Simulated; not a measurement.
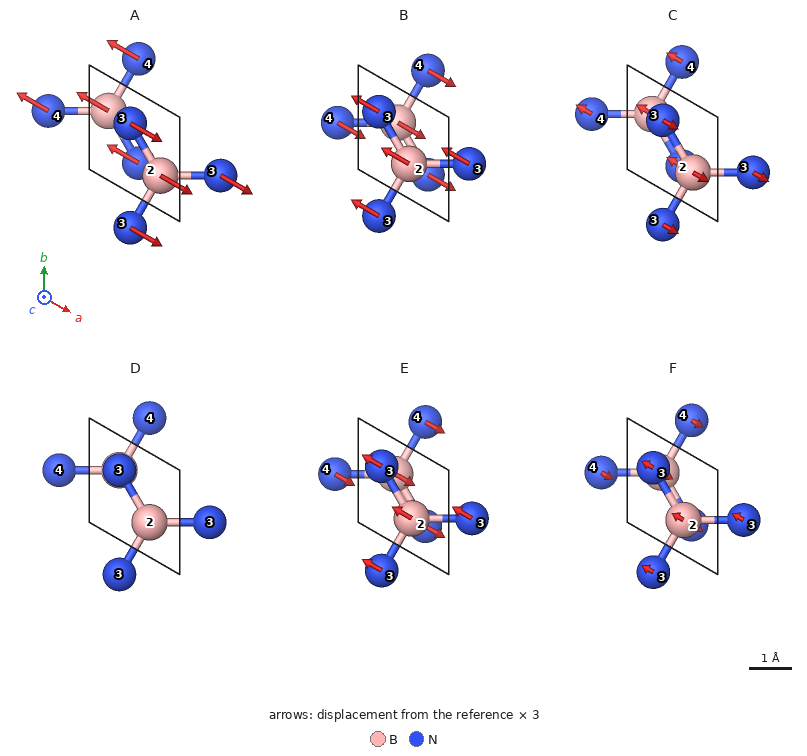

Energy scan for crystalline BN (P6_3/mmc), in which a normal mode at the zone centre (one arbitrary combination within a set of 2 degenerate modes) is frozen in with the cell fixed, the amplitude being the largest displacement of an atom. A ball-and-stick model of the cell of the calculation, repeated 1 × 1 × 1 with one cell outlined, seen along the c axis. Red arrows: displacements from the reference.

All numbers below come from an electronic-structure code, DFT PBE+D3(BJ), scalar-relativistic, plane waves, PAW. (plane-wave cutoff 420 eV; k-point mesh 12 × 12 × 4; occupations gaussian; smearing width 0.05 eV; no spin polarisation). Energies (free energies at the smearing named) are counted from the relaxed crystal.

Q: Order these geometries by energy, lowest first.

A: Lowest first: D (the amplitude 0.00 Å, 0.0 meV/cell), F (the amplitude 0.1125 Å, 2.4 meV/cell), C (the amplitude −0.15 Å, 4.1 meV/cell), E (the amplitude 0.1875 Å, 6.3 meV/cell), B (the amplitude 0.2625 Å, 11.4 meV/cell), A (the amplitude −0.30 Å, 14.2 meV/cell). Over the whole scan: the harmonic wavenumber of the mode is 46 cm⁻¹, a stable vibration. Of the computed points the lowest is at the amplitude 0.00 Å, 0.0 meV/cell. The well is symmetric.

Wall times, where recorded: PBE+D3(BJ) single point (9 runs, 4 atoms), 4.1 to 13 s each; PBE+D3(BJ) phonon run, 37 s. They ran on 2 threads of Intel Xeon at 2.5 GHz (Skylake/Cascade Lake). The times give a sense of scale, and aren't a controlled comparison. The hosts were shared with other jobs. The program was a development build.
